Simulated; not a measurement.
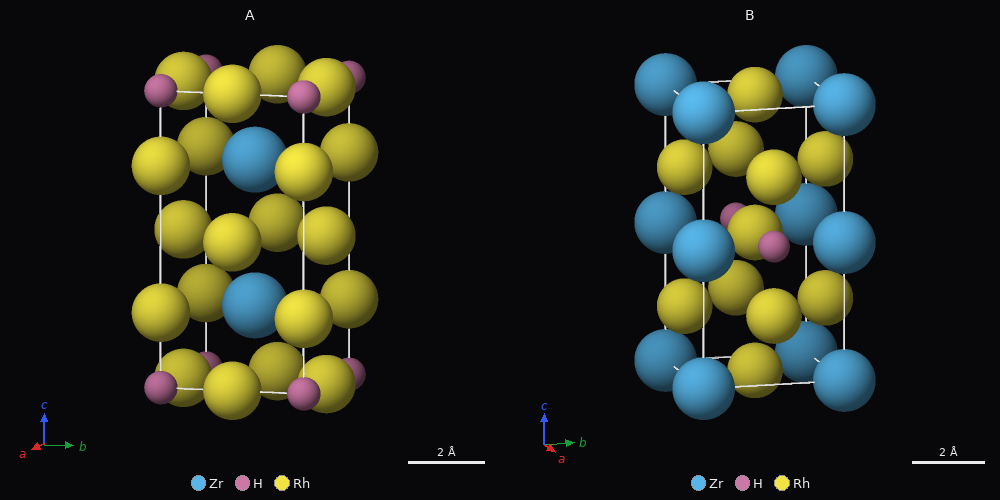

Two structures of Zr2HRh6, each relaxed to rest (conventional cells in solid outline, small ones repeated, not to one scale). Method: DFT PBE, scalar-relativistic, plane waves, PAW, without spin polarisation.

### Give the type and space group of each.

A: 9 atoms a cell on a primitive tetragonal lattice, P4/mmm. B: 9 atoms a cell on a primitive orthorhombic lattice, Pmmm.

### Which has the lower energy, and by how much?

A is lower, by 48 meV/atom at this level of theory (energies at zero smearing). Volumes: A 14.0, B 14.0 Å³/atom.

Run times: of two timed runs behind this (PBE cell relaxation; inputs of 9 atoms), the shorter needed 61 s of wall time and the longer 1.7 min, on 2 threads of Arm Neoverse V1. The hosts were shared, and the program was a development build.
